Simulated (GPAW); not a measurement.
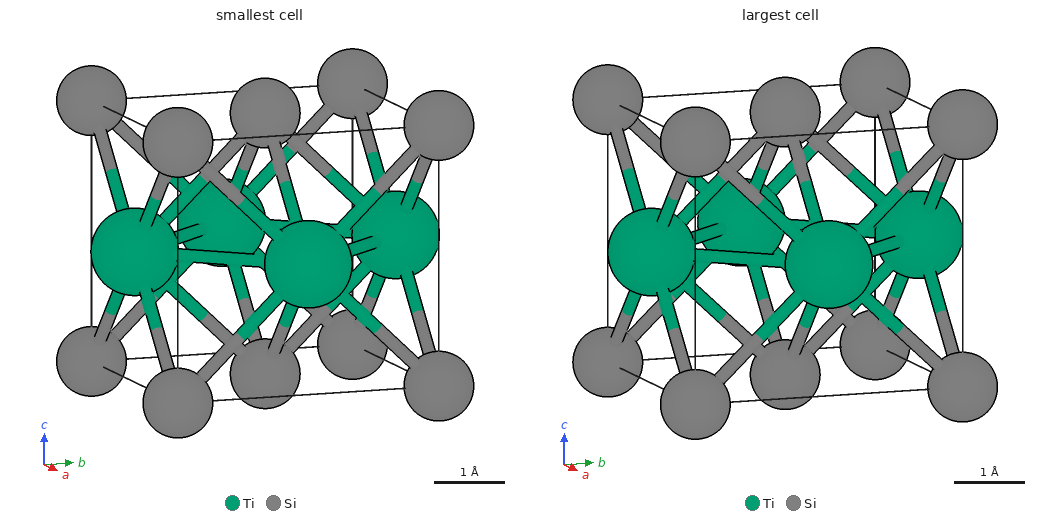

TiSi, space group Cmmm (No. 65), relaxed (cell and atoms, zero pressure) with five choices of dispersion term on top of PBEsol; the smallest and the largest of the relaxed conventional cells are drawn to one scale (sticks follow a distance rule). The start was a structure listed in the Materials Project. It needn't be the stable form of this composition.

Alike in all runs: GPAW 26.7.0; functional PBEsol; potentials PAW data sets generated in the run's folder for this functional; cutoff 600 eV; k mesh 8 × 8 × 6 on the run's cell of 2 atoms; occupations fermi-dirac, width 0.05 eV; no spin polarisation; no spin-orbit coupling. All runs are metallic.

```tsv
level	volume (Å³/atom)	a (Å)	b (Å)	c (Å)
D3	13.66	3.594	4.000	3.800
D4	13.90	3.623	4.040	3.798
D3(BJ)-ATM	13.63	3.600	3.993	3.793
none	14.11	3.638	4.070	3.813
D3(BJ)	?	?	?	?
```

### Fill in the row of D3(BJ).

Volume 13.51 Å³/atom; a 3.589 Å; b 3.974 Å; c 3.787 Å. That is the smallest volume of all.

### Order the levels by the relaxed volume, smallest first.

D3(BJ) (13.51 Å³/atom), D3(BJ)-ATM (13.63 Å³/atom), D3 (13.66 Å³/atom), D4 (13.90 Å³/atom), none (14.11 Å³/atom). Rows within a few tenths of a per cent can't be told apart.

Caveat: the grids may change between steps; pairwise dispersion terms can overbind metals strongly.

Run times: 5 timed runs behind this (inputs of 2 atoms) took 98 s to 2.1 min of wall time each (median 1.9 min), on one thread of Arm Neoverse V2. For example: PBEsol cell relaxation, 98 s; PBEsol+D4 cell relaxation, 1.7 min; PBEsol+D3 cell relaxation, 1.9 min; PBEsol+D3(BJ) cell relaxation, 2.1 min. Each time covers all that its run computed. The hosts were shared, so the times are rough.
